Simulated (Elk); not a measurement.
## Run report: Tl2S, band-structure calculation (part 2 of 2)

Continued. System: Tl2S (3 atoms in the cell). Method: DFT, LDA (Perdew-Wang), all-electron APW+lo, speed of light scaled, Dirac cores, scalar-relativistic bands with second-variational spin-orbit coupling (Elk 11.2.3 (patched build)); R·Gmax 7.5, 9×9×5 k-mesh. The structure derives from an entry of the Crystallography Open Database. It belongs to a series of runs on one base structure; here: speed of light scaled by 5.

Geometry of the input (Å; fractional positions):
```
4.0500  0.0000  0.0000
-2.0250  3.5074  0.0000
0.0000  0.0000  6.0633
Tl 0.3333  0.6667  0.7258
Tl 0.6667  0.3333  0.2742
S  0.0000  0.0000  0.0000
```

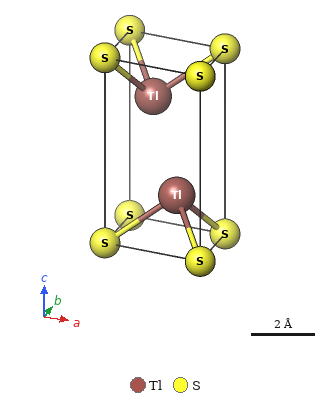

*The input geometry (ball-and-stick view of the cell of the calculation, seen slightly off an axis).*

INFO.OUT, continued
```
Charges :
 core                        :    134.0000000
 valence                     :    44.00000000
 interstitial                :    4.446581428
 muffin-tins (core leakage)
  species : 1 (Tl)
   atom 1                    :    79.46208074     (  0.1134073061E-03)
   atom 2                    :    79.46208074     (  0.1134073061E-03)
  species : 2 (S)
   atom 1                    :    14.62925709     (  0.4649598899E-04)
 total in muffin-tins        :    173.5534186
 total calculated charge     :    177.9981289
 total charge                :    178.0000000
 error                       :   0.1871105286E-02

Moments :
 interstitial                :   0.3686626081E-17  0.5866344034E-17 -0.6332294993E-24
 muffin-tins
  species : 1 (Tl)
   atom 1                    :   0.4745231731E-21 -0.2623882649E-21   0.000000000
   atom 2                    :   0.4745231731E-21 -0.2623882649E-21   0.000000000
  species : 2 (S)
   atom 1                    :  -0.7213096736E-24  0.1790327756E-23 -0.1030688987E-23
 total in muffin-tins        :   0.9483250365E-21 -0.5229862021E-21 -0.1030688987E-23
 total moment                :   0.3687574406E-17  0.5865821048E-17 -0.1663918486E-23

RMS change in Kohn-Sham potential (target) :   0.1067033552E-07 (  0.1000000000E-05)
Absolute change in total energy (target)   :   0.3523273335E-05 (  0.1000000000E-04)

Convergence targets achieved

┌──────────────────┐
│ Loop number : 17 │
└──────────────────┘

Energies :
 Fermi                       :     0.18252800772398
 sum of occupied eigenvalues :     -23224.893001564
 electron kinetic            :      38563.006563609
 core electron kinetic       :      38101.744653785
 Coulomb                     :     -76241.784718154
 Coulomb potential           :     -60831.818019415
 nuclear-nuclear             :     -3045.1668538114
 electron-nuclear            :     -85610.193654568
 Hartree                     :      12413.575790226
 Madelung                    :     -45825.875708446
 xc potential                :     -956.08154575894
 xc effective B-field        :    -0.32925501386715E-10
 external B-field            :      0.0000000000000
 exchange                    :     -702.24594945238
 correlation                 :     -18.140565114702
 electron entropic           :    -0.53805204535900E-03
 total energy                :     -38399.165207164
 (external B-field energy excluded from total)

Charges :
 core                        :    134.0000000
 valence                     :    44.00000000
 interstitial                :    4.446581443
 muffin-tins (core leakage)
  species : 1 (Tl)
   atom 1                    :    79.46208074     (  0.1134073067E-03)
   atom 2                    :    79.46208074     (  0.1134073067E-03)
  species : 2 (S)
   atom 1                    :    14.62925708     (  0.4649598839E-04)
 total in muffin-tins        :    173.5534186
 total calculated charge     :    177.9981289
 total charge                :    178.0000000
 error                       :   0.1871105361E-02

Moments :
 interstitial                :   0.3686647350E-17  0.5866401820E-17 -0.7341200471E-24
 muffin-tins
  species : 1 (Tl)
   atom 1                    :  -0.6994603102E-21 -0.7705803810E-21   0.000000000
   atom 2                    :  -0.6994603102E-21 -0.7705803810E-21   0.000000000
  species : 2 (S)
   atom 1                    :   0.3994098658E-23  0.2905483591E-24  0.5105273153E-24
 total in muffin-tins        :  -0.1394926522E-20 -0.1540870214E-20  0.5105273153E-24
 total moment                :   0.3685252423E-17  0.5864860950E-17 -0.2235927318E-24

┌──────────────────────────────┐
│ Self-consistent loop stopped │
└──────────────────────────────┘

Warning : core states of species 1 leak from the muffin-tin :   0.1134073067E-03

Wrote STATE.OUT
```

File EVALCORE.OUT
```
Species :    1 (Tl), atom :    1
 n =  1, l =  0, k =  1 :   -2837.490398
 n =  2, l =  0, k =  1 :   -477.3118010
 n =  2, l =  1, k =  1 :   -459.4752509
 n =  2, l =  1, k =  2 :   -457.0726144
 n =  3, l =  0, k =  1 :   -112.8597340
 n =  3, l =  1, k =  1 :   -104.3849071
 n =  3, l =  1, k =  2 :   -103.8593259
 n =  3, l =  2, k =  2 :   -88.05466788
 n =  3, l =  2, k =  3 :   -87.91350012
 n =  4, l =  0, k =  1 :   -24.30305298
 n =  4, l =  1, k =  1 :   -20.60734344
 n =  4, l =  1, k =  2 :   -20.48161853
 n =  4, l =  2, k =  2 :   -13.68193055
 n =  4, l =  2, k =  3 :   -13.65214465
 n =  4, l =  3, k =  3 :   -4.479145410
 n =  4, l =  3, k =  4 :   -4.471935802
 n =  5, l =  0, k =  1 :   -3.507219351

Species :    1 (Tl), atom :    2
 n =  1, l =  0, k =  1 :   -2837.490398
 n =  2, l =  0, k =  1 :   -477.3118010
 n =  2, l =  1, k =  1 :   -459.4752509
 n =  2, l =  1, k =  2 :   -457.0726144
 n =  3, l =  0, k =  1 :   -112.8597340
 n =  3, l =  1, k =  1 :   -104.3849071
 n =  3, l =  1, k =  2 :   -103.8593259
 n =  3, l =  2, k =  2 :   -88.05466788
 n =  3, l =  2, k =  3 :   -87.91350012
 n =  4, l =  0, k =  1 :   -24.30305298
 n =  4, l =  1, k =  1 :   -20.60734344
 n =  4, l =  1, k =  2 :   -20.48161853
 n =  4, l =  2, k =  2 :   -13.68193055
 n =  4, l =  2, k =  3 :   -13.65214465
 n =  4, l =  3, k =  3 :   -4.479145410
 n =  4, l =  3, k =  4 :   -4.471935802
 n =  5, l =  0, k =  1 :   -3.507219351

Species :    2 (S), atom :    1
 n =  1, l =  0, k =  1 :   -87.41528818
 n =  2, l =  0, k =  1 :   -7.318840863
 n =  2, l =  1, k =  1 :   -5.369122108
 n =  2, l =  1, k =  2 :   -5.367283218
```

File EFG.OUT
```
(electric field gradient tensor is in Cartesian coordinates)


Species :    1 (Tl), atom :    1

 EFG tensor :
 -0.3253913817      0.1176956018E-12  0.1287890932E-11
  0.1176956018E-12 -0.3253913817     -0.3142829018E-12
  0.1287890932E-11 -0.3142829018E-12  0.6507827634
 trace :  -0.1776356839E-14
 eigenvalues :
 -0.3253913817     -0.3253913817      0.6507827634


Species :    1 (Tl), atom :    2

 EFG tensor :
 -0.3253913817      0.1177177882E-12  0.1287893508E-11
  0.1177177882E-12 -0.3253913817     -0.3142756973E-12
  0.1287893508E-11 -0.3142756973E-12  0.6507827634
 trace :  -0.1221245327E-14
 eigenvalues :
 -0.3253913817     -0.3253913817      0.6507827634


Species :    2 (S), atom :    1

 EFG tensor :
  0.1591844550E-02  0.1756509163E-10  0.1504191648E-10
  0.1756509163E-10  0.1591844568E-02 -0.7567041439E-11
  0.1504191648E-10 -0.7567041439E-11 -0.3183689118E-02
 trace :   0.1170938346E-16
 eigenvalues :
 -0.3183689118E-02  0.1591844539E-02  0.1591844579E-02
```

File LINENGY.OUT
```
Species : 1 (Tl), atom : 1
 APW functions :
  l = 0, energy derivative = 0 :   0.1500000000
  l = 1, energy derivative = 0 :   0.1500000000
  l = 2, energy derivative = 0 :   0.1500000000
  l = 3, energy derivative = 0 :   0.1500000000
  l = 4, energy derivative = 0 :   0.1500000000
  l = 5, energy derivative = 0 :   0.1500000000
  l = 6, energy derivative = 0 :   0.1500000000
  l = 7, energy derivative = 0 :   0.1500000000
  l = 8, energy derivative = 0 :   0.1500000000
 local-orbital functions :
  l.o. = 1, l = 0, energy derivative = 0 :   0.1500000000
  l.o. = 1, l = 0, energy derivative = 1 :   0.1500000000
  l.o. = 2, l = 1, energy derivative = 0 :   0.1500000000
  l.o. = 2, l = 1, energy derivative = 1 :   0.1500000000
  l.o. = 3, l = 2, energy derivative = 0 :   0.1500000000
  l.o. = 3, l = 2, energy derivative = 1 :   0.1500000000
  l.o. = 4, l = 1, energy derivative = 0 :   0.1500000000
  l.o. = 4, l = 1, energy derivative = 0 :   -2.271380293
  l.o. = 5, l = 2, energy derivative = 0 :   0.1500000000
  l.o. = 5, l = 2, energy derivative = 0 :  -0.3327389988

Species : 1 (Tl), atom : 2
 APW functions :
  l = 0, energy derivative = 0 :   0.1500000000
  l = 1, energy derivative = 0 :   0.1500000000
  l = 2, energy derivative = 0 :   0.1500000000
  l = 3, energy derivative = 0 :   0.1500000000
  l = 4, energy derivative = 0 :   0.1500000000
  l = 5, energy derivative = 0 :   0.1500000000
  l = 6, energy derivative = 0 :   0.1500000000
  l = 7, energy derivative = 0 :   0.1500000000
  l = 8, energy derivative = 0 :   0.1500000000
 local-orbital functions :
  l.o. = 1, l = 0, energy derivative = 0 :   0.1500000000
  l.o. = 1, l = 0, energy derivative = 1 :   0.1500000000
  l.o. = 2, l = 1, energy derivative = 0 :   0.1500000000
  l.o. = 2, l = 1, energy derivative = 1 :   0.1500000000
  l.o. = 3, l = 2, energy derivative = 0 :   0.1500000000
  l.o. = 3, l = 2, energy derivative = 1 :   0.1500000000
  l.o. = 4, l = 1, energy derivative = 0 :   0.1500000000
  l.o. = 4, l = 1, energy derivative = 0 :   -2.271380293
  l.o. = 5, l = 2, energy derivative = 0 :   0.1500000000
  l.o. = 5, l = 2, energy derivative = 0 :  -0.3327389988

Species : 2 (S), atom : 1
 APW functions :
  l = 0, energy derivative = 0 :   0.1500000000
  l = 1, energy derivative = 0 :   0.1500000000
  l = 2, energy derivative = 0 :   0.1500000000
  l = 3, energy derivative = 0 :   0.1500000000
  l = 4, energy derivative = 0 :   0.1500000000
  l = 5, energy derivative = 0 :   0.1500000000
  l = 6, energy derivative = 0 :   0.1500000000
  l = 7, energy derivative = 0 :   0.1500000000
  l = 8, energy derivative = 0 :   0.1500000000
 local-orbital functions :
  l.o. = 1, l = 0, energy derivative = 0 :   0.1500000000
  l.o. = 1, l = 0, energy derivative = 1 :   0.1500000000
  l.o. = 2, l = 1, energy derivative = 0 :   0.1500000000
  l.o. = 2, l = 1, energy derivative = 1 :   0.1500000000
  l.o. = 3, l = 0, energy derivative = 0 :   0.1500000000
  l.o. = 3, l = 0, energy derivative = 0 :  -0.1335736684
  l.o. = 4, l = 2, energy derivative = 0 :   0.3000000000
  l.o. = 4, l = 2, energy derivative = 1 :   0.3000000000
  l.o. = 5, l = 2, energy derivative = 0 :   0.3000000000
  l.o. = 5, l = 2, energy derivative = 1 :   0.3000000000
  l.o. = 5, l = 2, energy derivative = 2 :   0.3000000000
```

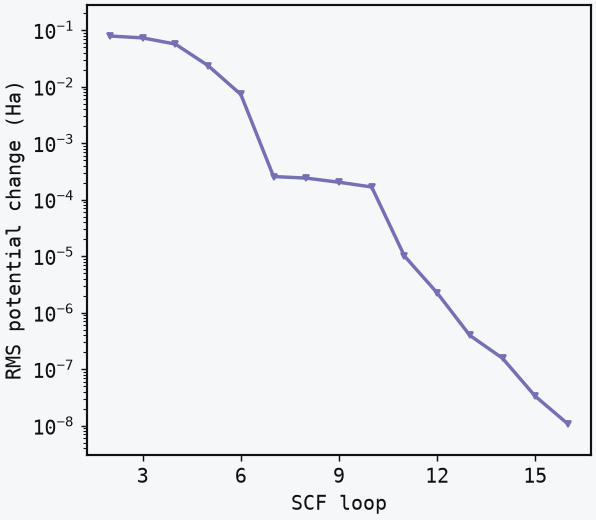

*Convergence of the self-consistent field: RMS potential change against the SCF loop.*

The residual falls at every step.

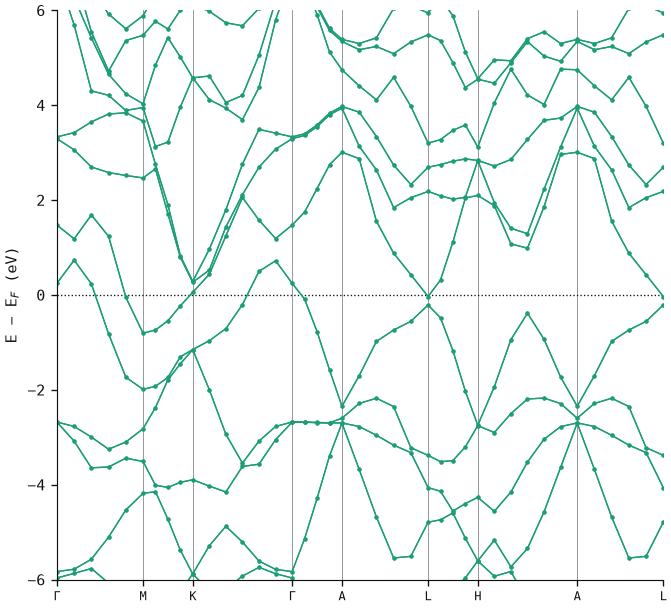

*Band structure along Γ–M–K–Γ–A–L–H–A–L, with energies from the Fermi level.*

Bands cross the Fermi level: a metal at this level of theory.

Summary

| quantity | value |
| --- | --- |
| outcome | converged |
| space group (tolerance 0.01 Å) | P-3m1 (164) |
| total energy | −38399.165207 hartree |
| Fermi energy | 0.182528 hartree |
| electronic character | metal |
| hardware | 1 thread of Arm Neoverse V1, 24 GiB of memory available, shared host |
| wall time | 3.4 min |
| peak memory | 0.13 GiB |

Notes

The program warns: spin-orbit splittings by the second variation are low, by 9 per cent in xenon's p shell and 22 in radon's: local-orbitals by j (lorbdm 7 and 8, zora) mend levels alone; core states of species 1 leak from the muffin-tin.
